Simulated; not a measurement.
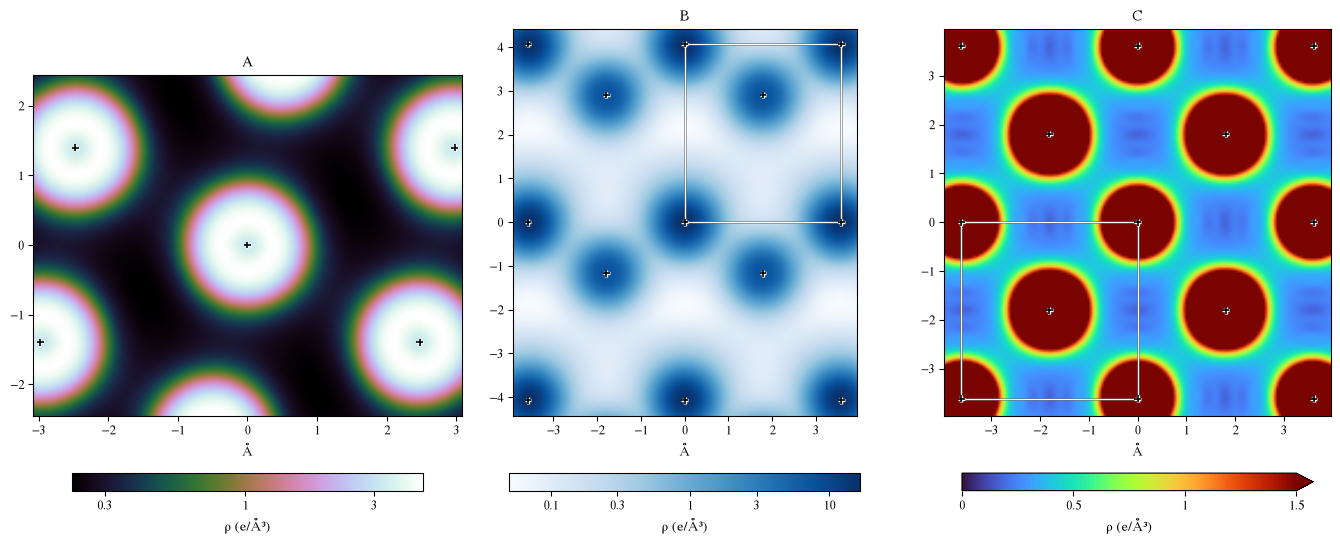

The valence pseudo-density of 3 systems, each on a plane through atoms (crosses mark nuclei in the plane).

The calculation used DFT PBEsol, scalar-relativistic, plane waves, PAW.

System 1: Ta, the (11̄0) plane of the calculation cell. Space group Im-3m; a structure from a database of computed crystals, not necessarily the ambient phase; computed without spin polarisation.

```
Ta
1.0
     3.27934    0.00000    0.00000
     0.00000    3.27934    0.00000
    -1.63967   -1.63967    4.92951
Ta
3
Direct
  0.00000 0.00000 0.00000
  0.33333 0.33333 0.66667
  0.66667 0.66667 0.33333
```

System 2: SnO, the (010) plane of the conventional cell. Space group P4/nmm; a structure from a database of computed crystals, not necessarily the ambient phase; computed pressure about 25 GPa in this cell.

System 3: Co3W, the (100) plane of the conventional cell. Space group Pm-3m; a structure from a database of computed crystals, not necessarily the ambient phase; computed pressure about −15 GPa in this cell; computed without spin polarisation.

Which map belongs to which system?

Answer. Panel A is system 1, Ta: the plane holds Ta. Ta–Ta (2.84 Å): the density is about 0.31 e/Å³ at the midpoint. Panel B is system 2, SnO: the plane holds Sn and O. Sn–O (2.14 Å): ρ is about 0.56 e/Å³ halfway. Panel C is system 3, Co3W: the plane holds Co and W. Co–W (2.56 Å): the density is about 0.41 e/Å³ at the midpoint.

Timing: 3 timed runs behind this (inputs of 3 to 4 atoms) needed 12 s to 1.7 min of wall time each, on one thread of Arm Neoverse V1. For example: PBEsol single point (4 atoms), 12 s; PBEsol cell relaxation (3 atoms), 71 s. Launch command: `dft run input.yaml --threads 1 --pin off --max-ram 2560MiB --backend cpu --events-out ev --progress --plain --runs-dir out`. Each time covers all that its run computed. The hosts were shared, and the program was a development build.
